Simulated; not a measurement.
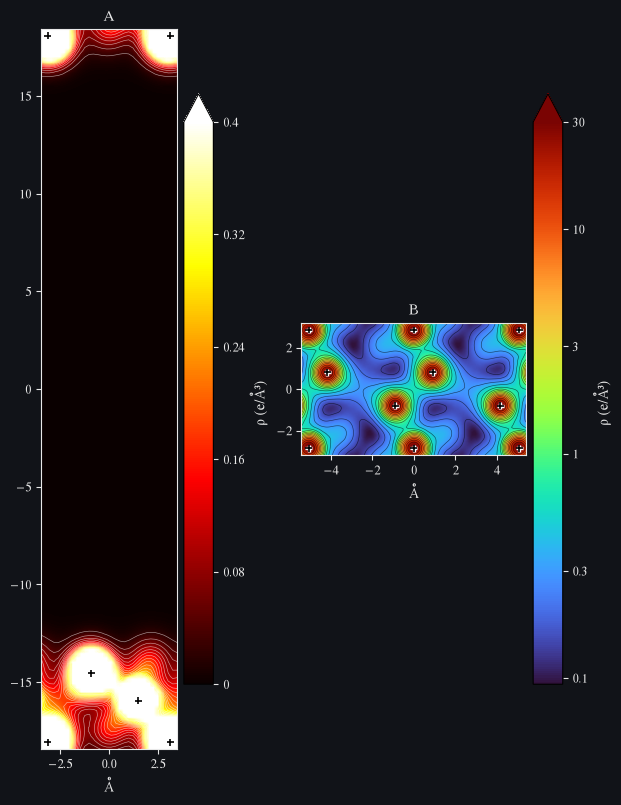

The valence electron density of 2 systems, each on a plane through atoms (crosses mark nuclei in the plane).

The calculation used an electronic-structure code, DFT LDA, scalar-relativistic, plane waves, PAW.

System 1: Te2Mo, the (010) plane of the conventional cell. Space group P2₁/m; a structure from a database of computed crystals, not necessarily the ambient phase; computed without spin polarisation.

```cif
data_structure
_symmetry_space_group_name_H-M 'P 1'
_symmetry_Int_Tables_number 1
_cell_length_a 6.2772
_cell_length_b 3.3497
_cell_length_c 36.1379
_cell_angle_alpha 90.000
_cell_angle_beta 90.007
_cell_angle_gamma 90.000
_cell_volume 759.86
loop_
_atom_site_label
_atom_site_type_symbol
_atom_site_fract_x
_atom_site_fract_y
_atom_site_fract_z
_atom_site_occupancy
Te1 Te 0.07733 0.75000 0.44342 1
Te2 Te 0.92267 0.25000 0.55658 1
Te3 Te 0.56766 0.25000 0.45920 1
Te4 Te 0.43234 0.75000 0.54080 1
Mo1 Mo 0.81752 0.75000 0.50232 1
Mo2 Mo 0.18248 0.25000 0.49768 1
```

System 2: FeAs2, the (001) plane of the conventional cell. Space group Pnnm; changed on purpose from its base cell (volume × 0.91, shape and atoms relaxed); computed pressure about 20 GPa in this cell; computed without spin polarisation.

```
CELL_PARAMETERS angstrom
5.07791 0.00000 0.00000
0.00000 5.69254 0.00000
0.00000 0.00000 2.70801
ATOMIC_POSITIONS crystal
Fe 0.00000 0.00000 0.00000
Fe 0.50000 0.50000 0.50000
As 0.17774 0.35978 0.00000
As 0.82226 0.64022 0.00000
As 0.67774 0.14022 0.50000
As 0.32226 0.85978 0.50000
```

Which map belongs to which system?

Answer. Panel A is system 1, Te2Mo: the plane holds Te and Mo. Te–Mo (2.68 Å): ρ at the midpoint is about 0.45 e/Å³. Panel B is system 2, FeAs2: the plane holds Fe and As. Fe–As (2.24 Å): the density is about 0.66 e/Å³ at the midpoint.

Wall-clock times with 6 atoms in the input: LDA fixed-volume relaxation, 2.5 min on 2 threads of Intel Xeon at 2.5 GHz (Skylake/Cascade Lake); LDA cell relaxation, 5.4 min on 2 threads of Arm Neoverse V1. Launch command: `dft run input.yaml --threads 2 --pin off --max-ram 5120MiB --backend cpu --events-out ev --progress --plain --runs-dir out`. This isn't a like-for-like benchmark. The hosts were shared, and the program was a development build.
